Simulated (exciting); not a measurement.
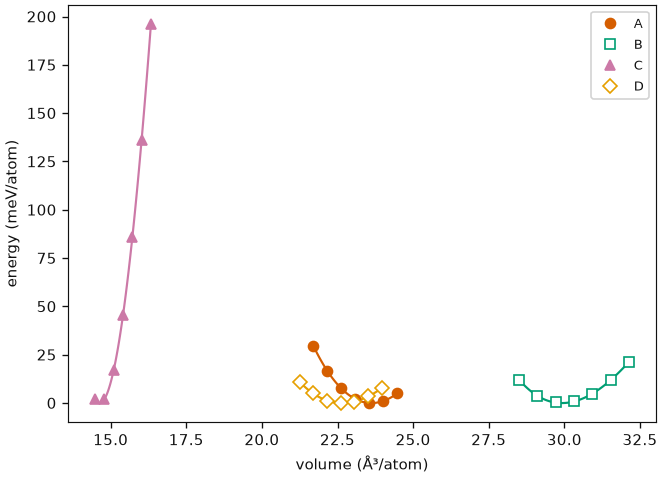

The picture above shows the energy against volume, with one curve for each element, for Mg, Pb, Re and Sc (all in space group Fm-3m (No. 225)). The labels are replaced by letters.

Calculation (exciting sodium): all-electron LAPW DFT, no spin polarisation; energies at scaled volumes of the given cell, shape and fractions fixed, counted from the fit's minimum, third-order Birch-Murnaghan fit. Level: PBEsol.

```
       setting                                        value
   occupations                                  Fermi–Dirac
smearing width                                      0.05 eV
    potentials  all electron LAPW+lo, shipped species files
```

Which letter stands for which compound?

Answer. A: Sc; B: Pb; C: Re; D: Mg.

Limits of the calculation: spin-orbit coupling left out, heavy elements (Pb).

Run times: 28 of the runs behind this (PBEsol equation of state) took 15 to 37 s of wall time each (median 28 s), on one thread of various AMD EPYC, Arm Neoverse and Intel Xeon processors. The hosts were shared with other jobs, which can slow a run.
